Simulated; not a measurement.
**A series of single points on CaRu2P2**

System: CaRu2P2 (I4/mmm, 5 atoms in the cell).
Method: Kohn-Sham DFT of a periodic cell, PBEsol, built-in PAW, no spin polarisation.

The 5 runs differ only in the geometry, by an even scaling of the cell at fixed fractional positions. The structure derives from a Materials Project entry.

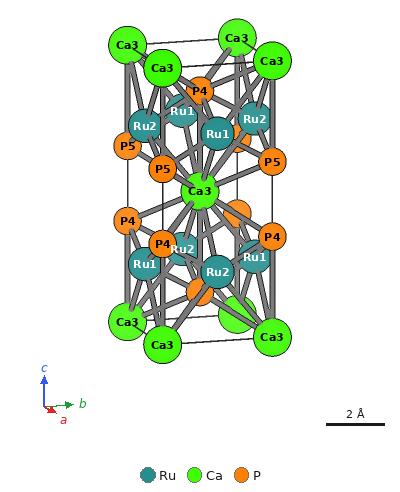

Figure 1. The structure of run 3 (ball-and-stick view of the cell 2 times as large as that of the calculation, set on its symmetry axes, seen slightly off an axis; atoms are numbered from 1 in the order of the input).

## Input of run 3
```yaml
crystal:
  lattice:
    - [-2.0097180973, 2.0097180973, 4.930356319]
    - [2.0097180973, -2.0097180973, 4.930356319]
    - [2.0097180973, 2.0097180973, -4.930356319]
  atoms:
    - { symbol: Ru, position: [0.25, 0.75, 0.5] }
    - { symbol: Ru, position: [0.75, 0.25, 0.5] }
    - { symbol: Ca, position: [0.0, 0.0, 0.0] }
    - { symbol: P, position: [0.3642886, 0.3642886, 0.0] }
    - { symbol: P, position: [0.6357114, 0.6357114, 0.0] }
hamiltonian:
  xc: pbesol
  pseudopotentials: { kind: paw }
kpoints:
  mp_grid: { grid: [9, 9, 9] }
scf:
  occupations: { method: fermi_dirac, width: 0.05 }
output:
  forces: true
  stress: true
  eigenvalues: true
```

Command:
```bash
dft run input.yaml --threads 2 --pin off --max-ram 5632MiB --backend cpu --events-out ev --progress --plain --runs-dir out
```

Run 4 differs from it as follows:
```diff
-    - [-2.0097180973, 2.0097180973, 4.930356319]
-    - [2.0097180973, -2.0097180973, 4.930356319]
-    - [2.0097180973, 2.0097180973, -4.930356319]
+    - [-2.0232976856, 2.0232976856, 4.9636705479]
+    - [2.0232976856, -2.0232976856, 4.9636705479]
+    - [2.0232976856, 2.0232976856, -4.9636705479]
```

## Results, with one run withheld

```tsv
run	volume per atom (Å³)	free energy per atom, from the lowest run given (meV)	pressure (GPa)
1	15.281	17.87	8.55
2	15.606	4.89	4.33
3	15.931	0.00	0.57
4	16.256	?	?
5	16.581	11.06	−5.77
```

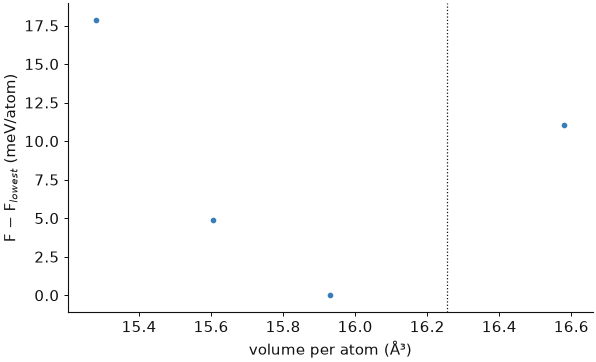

Figure 2. Free energy per atom of the runs given; the dotted line marks run 4.

What should run 4 give?

A quadratic polynomial in V^(−2/3) (the Birch–Murnaghan form), fitted to the 4 runs given, misses them by at most 0.03 meV per atom. With x = V^(−2/3) − 0.15856 Å⁻², it reads F = 0.61796 + 1519.4 x + 7.7747e+05 x² (meV per atom). At run 4 it gives 2.26 meV per atom, and the run itself gives 2.32. The slope of the fit gives a pressure −dF/dV of −2.79 GPa there, and the run prints −2.79 GPa. The fit has its minimum at 15.986 Å³ per atom, where V d²F/dV² gives 172 GPa. Cell shape and fractional positions are held, so this is the stiffness under even scaling; the relaxed bulk modulus wasn't computed.

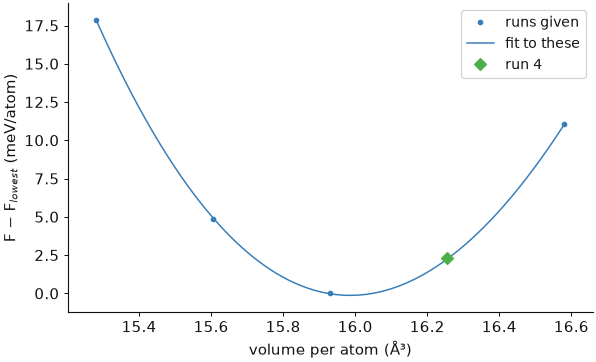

Figure 3. The fit and the withheld run.

## Output, shortened to warnings, some set-up lines, iterations and results (run 4)
```
Basis set: ecut = 420 eV, 1621 PW (Γ), FFT grids on a1+a3, a2+a3, a3, exchange–correlation on 60×60×80 points (8 copies of the dense FFT grid, shifted against one another)
Symmetry: 16 space group operations
k-points: 75 of 729
Initial density: superposition of atomic densities (neutral atoms: chi_scale 0, normalization atom), corrected by the library's trained network
[...]
SCF iter   1: F=—  HF=-14911.704524 eV  |F-HF|=—  |Δ(HF+E_count)|=         —  Δρ=5.18e-3  dr2=2.16e-2  ethr=1.77e-3  ⟨swp⟩=7.6  Hψ=11400  notcnv=0
SCF iter   2: F=—  HF=-14911.700593 eV  |F-HF|=—  |Δ(HF+E_count)|=   3.93e-3  Δρ=3.04e-3  dr2=9.47e-3  ethr=4.15e-5  ⟨swp⟩=2.7  Hψ=4220  notcnv=0  defer=12
SCF iter   3: F=—  HF=-14911.698061 eV  |F-HF|=—  |Δ(HF+E_count)|=   2.53e-3  Δρ=8.75e-4  dr2=5.83e-4  ethr=1.82e-5  ⟨swp⟩=2.0  Hψ=3562  notcnv=0  defer=12
SCF iter   4: F=—  HF=-14911.697955 eV  |F-HF|=—  |Δ(HF+E_count)|=   1.07e-4  Δρ=2.33e-4  dr2=5.41e-5  ethr=1.12e-6  ⟨swp⟩=2.1  Hψ=3175  notcnv=0  defer=12
SCF iter   5: F=—  HF=-14911.697951 eV  |F-HF|=—  |Δ(HF+E_count)|=   3.83e-6  Δρ=7.65e-5  dr2=1.14e-5  ethr=1.04e-7  ⟨swp⟩=2.5  Hψ=3813  notcnv=0  defer=22
SCF iter   6: F=—  HF=-14911.697949 eV  |F-HF|=—  |Δ(HF+E_count)|=   1.80e-6  Δρ=3.52e-5  dr2=2.29e-6  ethr=2.19e-8  ⟨swp⟩=2.4  Hψ=3255  notcnv=0  defer=22
SCF iter   7: F=—  HF=-14911.697949 eV  |F-HF|=—  |Δ(HF+E_count)|=   5.19e-7  Δρ=9.60e-6  dr2=1.49e-7  ethr=4.41e-9  ⟨swp⟩=2.1  Hψ=2972  notcnv=0  defer=24
SCF iter   8: F=-14911.697949 eV  HF=-14911.697949 eV  |F-HF|=4.15e-9  |Δ(HF+E_count)|=   3.60e-8  Δρ=1.65e-6  dr2=5.14e-9  ethr=1.92e-10  ⟨swp⟩=7.5  Hψ=9557  notcnv=0
SCF 1 converged in 8 iterations: F = -14911.697949 eV  dr2 = 5.14e-9
SCF converged after 8 iterations
Free energy (F): -14911.697949 eV
Harris-Foulkes:  -14911.697949 eV  (|F-HF|=4.15e-9)
Internal energy: -14911.687295 eV  (E = F + TS)
E sigma→0 (E₀):  -14911.692622 eV
Entropy (-TS):   -0.010654 eV (-2.131 meV/atom)
Fermi energy:    14.502397 eV
--- Per-component energies (eV) ---
  E_band       = -388.748892
  E_kinetic    = 1461.075570
  E_local      = -4877.792248  (includes V_loc(G=0)·N_el)
  E_nonlocal   = 823.187670
  E_hartree    = 1754.073663
  E_xc         = -641.840986
  E_vxc        = -775.834724  (∫ρ·V_xc dr)
  E_paw        = -8745.711534  (= ΣΔE_a)
  E_vpaw       = -527.536150  (= ΣTr[D̂ρ^β])
  E_aug_tail   = -0.000400  (compensation charges beyond the density's cutoff)
  E_ewald      = -4685.396608
  E_core_change = 0.717578  (= ΣΔE_core)
  E_smearing   = -0.010654  (= −TS)
  E_closure    = 0.000000  (closes the sum)
  Σ components = -14911.697949   (vs F -14911.697949, Δ=0.00e0)
--- Forces (eV/Å), atoms counted from 1 ---
  atom   1  Ru     0.00000000     0.00000000     0.00000000
  atom   2  Ru     0.00000000     0.00000000     0.00000000
  atom   3  Ca     0.00000000     0.00000000     0.00000000
  atom   4  P      0.00000000    -0.00000000     0.16078461
  atom   5  P      0.00000000    -0.00000000    -0.16078461
  max |Σ_I F_I| component: 5.55e-17 eV/Å
--- Stress (GPa, compression-positive) ---
       -2.677744       0.000000       0.000000
        0.000000      -2.677744      -0.000000
        0.000000      -0.000000      -3.004533
  P = ⅓ Tr σ = -2.7867 GPa (-27.867 kbar)
```
